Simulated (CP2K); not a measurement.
## Energy of Pt along an even scaling of the cell

System: Pt (1 atom in the cell).
Method: Kohn-Sham DFT of a periodic cell, r2SCAN, GTH-SCAN with UZH-TZVP basis, no spin polarisation (CP2K 2026.2).

The 6 runs differ only in the geometry, by an even scaling of the cell at fixed fractional positions. The structure derives from an entry of the Crystallography Open Database.

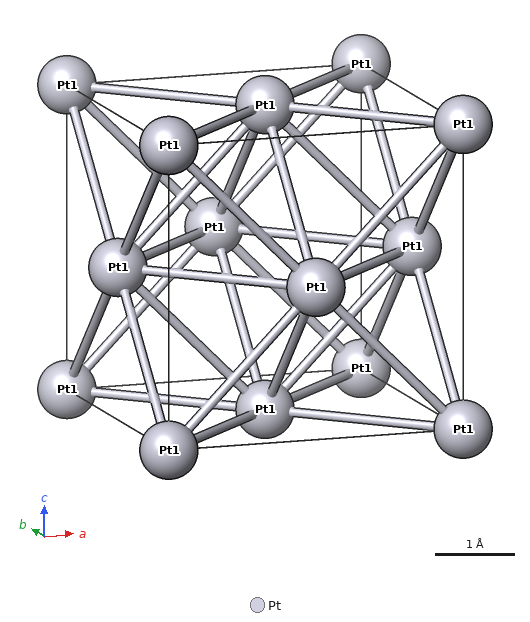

Figure 1. The structure of run 4 (ball-and-stick view of the cell 4 times as large as that of the calculation, set on its symmetry axes, seen slightly off an axis; atoms are numbered from 1 in the order of the input). An atom can appear more than once, as a periodic image.

## Input of run 4
```
&GLOBAL
  PROJECT pt_eos
  RUN_TYPE ENERGY_FORCE
  PRINT_LEVEL LOW
&END GLOBAL
&FORCE_EVAL
  METHOD QS
  STRESS_TENSOR ANALYTICAL
  &DFT
    BASIS_SET_FILE_NAME BASIS_MOLOPT_UZH
    POTENTIAL_FILE_NAME POTENTIAL_UZH
    WFN_RESTART_FILE_NAME previous-RESTART.kp
    &MGRID
      CUTOFF 675
      REL_CUTOFF 60
      NGRIDS 4
    &END MGRID
    &QS
      METHOD GPW
      EPS_DEFAULT 1.0E-9
    &END QS
    &KPOINTS
      SCHEME MONKHORST-PACK 12 12 12
      GAMMA_CENTERED T
      SYMMETRY T
      SYMMETRY_BACKEND SPGLIB
    &END KPOINTS
    &SCF
      SCF_GUESS RESTART
      EPS_SCF 1.0E-6
      MAX_SCF 100
      ADDED_MOS 11
      CHOLESKY OFF
      EPS_EIGVAL 1.0E-7
      &DIAGONALIZATION ON
        ALGORITHM STANDARD
      &END DIAGONALIZATION
      &MIXING ON
        METHOD BROYDEN_MIXING
        ALPHA 0.4
        BETA 1.5
        NBUFFER 8
      &END MIXING
      &SMEAR ON
        METHOD FERMI_DIRAC
        ELECTRONIC_TEMPERATURE [K] 580.226
      &END SMEAR
    &END SCF
    &XC
      &XC_FUNCTIONAL
        &MGGA_X_R2SCAN
        &END MGGA_X_R2SCAN
        &MGGA_C_R2SCAN
        &END MGGA_C_R2SCAN
      &END XC_FUNCTIONAL
    &END XC
    &PRINT
      &KPOINTS ON
      &END KPOINTS
      &MULLIKEN ON
      &END MULLIKEN
      &MO ON
        ENERGIES T
        OCCUPATION_NUMBERS T
        &EACH
          QS_SCF 0
        &END EACH
        ADD_LAST NUMERIC
      &END MO
    &END PRINT
  &END DFT
  &SUBSYS
    &CELL
      A 2.7914970182 0.0000000000 0.0000000000
      B 1.3957485090 2.4175073323 0.0000000000
      C 1.3957485090 0.8058357775 2.2792477710
      PERIODIC XYZ
    &END CELL
    &COORD
      Pt  0.0000000000 0.0000000000 0.0000000000
    &END COORD
    &KIND Pt
      BASIS_SET TZVP-MOLOPT-SCAN-GTH-q18
      POTENTIAL GTH-SCAN-q18
    &END KIND
    &PRINT
      &ATOMIC_COORDINATES ON
      &END ATOMIC_COORDINATES
      &CELL ON
      &END CELL
    &END PRINT
  &END SUBSYS
  &PRINT
    &FORCES ON
    &END FORCES
    &STRESS_TENSOR ON
    &END STRESS_TENSOR
  &END PRINT
&END FORCE_EVAL
```

Command:
```bash
OMP_NUM_THREADS=1 cp2k.psmp -i pt_eos.inp -o pt_eos.out
```

Run 2 differs from it as follows:
```diff
-      A 2.7914970182 0.0000000000 0.0000000000
-      B 1.3957485090 2.4175073323 0.0000000000
-      C 1.3957485090 0.8058357775 2.2792477710
+      A 2.7356520318 0.0000000000 0.0000000000
+      B 1.3678260158 2.3691441554 0.0000000000
+      C 1.3678260158 0.7897147185 2.2336505305
```

## Results, with one run withheld

| run | volume per atom (Å³) | free energy per atom, from the lowest run given (meV) | pressure (GPa) |
| --- | --- | --- | --- |
| 1 | 14.175 | 112.80 | 30.24 |
| 2 | 14.477 | ? | ? |
| 3 | 14.778 | 29.97 | 14.41 |
| 4 | 15.381 | 0.00 | 2.03 |
| 5 | 15.683 | 1.09 | −3.08 |
| 6 | 15.985 | 11.20 | −7.56 |

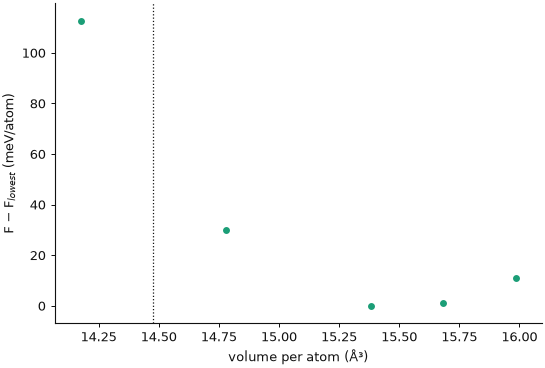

Figure 2. Free energy per atom of the runs given; the dotted line marks run 2.

Estimate the energy of run 2 from the others.

A cubic polynomial in V^(−2/3) (the Birch–Murnaghan form), fitted to the 5 runs given, misses them by at most 0.01 meV per atom. With x = V^(−2/3) − 0.16313 Å⁻², it reads F = 4.9987 + 5112.4 x + 1.1532e+06 x² + 5.156e+06 x³ (meV per atom). At run 2 it gives 63.85 meV per atom, and the run itself gives 63.95. The slope of the fit gives a pressure −dF/dV of 21.83 GPa there, and the run prints 21.84 GPa. The fit has its minimum at 15.497 Å³ per atom, where V d²F/dV² gives 266 GPa: the bulk modulus at this level, since symmetry fixes the shape and the positions.

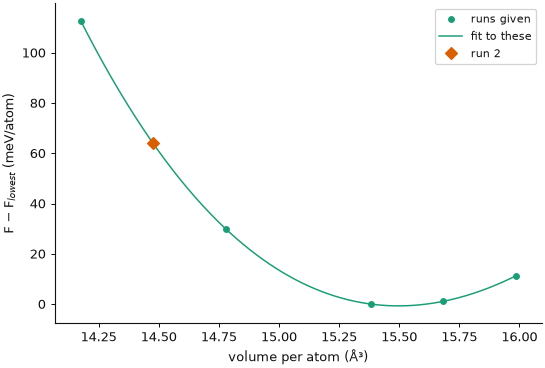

Figure 3. The fit and the withheld run.

## Some lines of the output (run 2)
```
[...]
 CELL| Volume [angstrom^3]:                                            14.476633
 CELL_REF| Volume [angstrom^3]:                                        14.476633
                        Smear method:                                FERMI_DIRAC
  Step     Update method      Time    Convergence         Total energy    Change
  Fermi energy:                                                 0.62132264844754
  Total energy:                                              -119.64637445987049
  Total energy (extrapolated to T->0):                       -119.64611784387051
 MO| E(Fermi):            0.621323 a.u.         16.907049 eV
```

Notes: Spin–orbit coupling is left out, which matters for Pt.

Cost: 6 timed runs behind this (r2SCAN single point) needed 2.2 to 2.7 min of wall time each (median 2.5 min), on one thread of Intel Xeon Platinum 8488C (Sapphire Rapids). The hosts were shared with other jobs.
